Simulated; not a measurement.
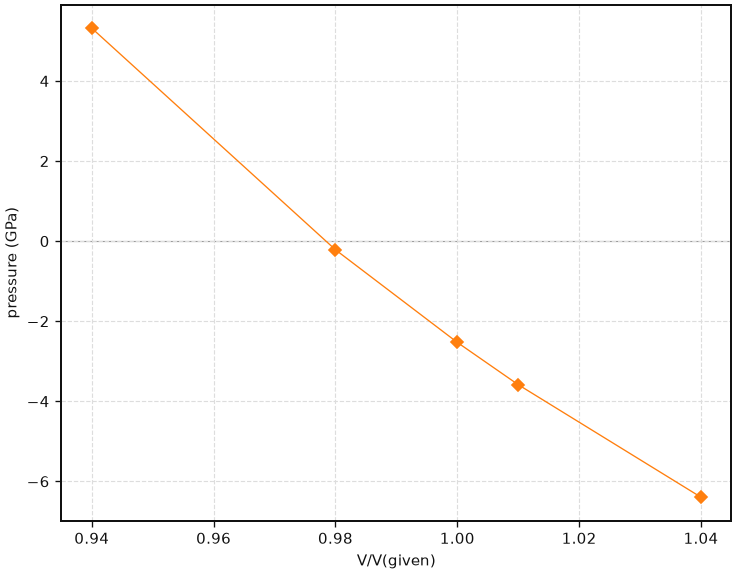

Plotted: pressure against V/V(given) for Al₂Au, space group Fm-3m (No. 225).

Cell as given: a = 4.243 Å, b = 4.243 Å, c = 4.243 Å, α = 60.00°, β = 60.00°, γ = 60.00°; 3 atoms.

Method: periodic Kohn-Sham DFT of a crystal at fixed atoms, scaled to the stated factor times the given cell; pressure positive in compression. Level: LDA, no spin-orbit coupling.

```csv
setting,value
method,frozen-core PAW
relativity,scalar
k mesh,11×11×11
occupations,Fermi–Dirac
smearing width,0.05 eV
wave cutoff,420 eV
PAW set,soft_2
```

V(given) is 18.00 Å³/atom.

**How does the pressure vary with V/V(given)?**

It falls from 5.3 GPa at V/V(given) 0.94 to −6.4 GPa at 1.04, and changes sign near 0.98.

**What does the calculation give for the volume at zero pressure from a fit of the pressures?**

17.6 Å³/atom.

**What does the calculation give for the bulk modulus from that fit?**

122 GPa.

Limits of the calculation: PAW files made with PBE; no spin-orbit coupling on heavy atoms.

Run times: 5 timed runs behind this (inputs of 3 atoms) took 3.5 to 25 s of wall time each (median 3.6 s), on one thread of Arm Neoverse V2. The hosts were shared with other jobs. The program was a development build.
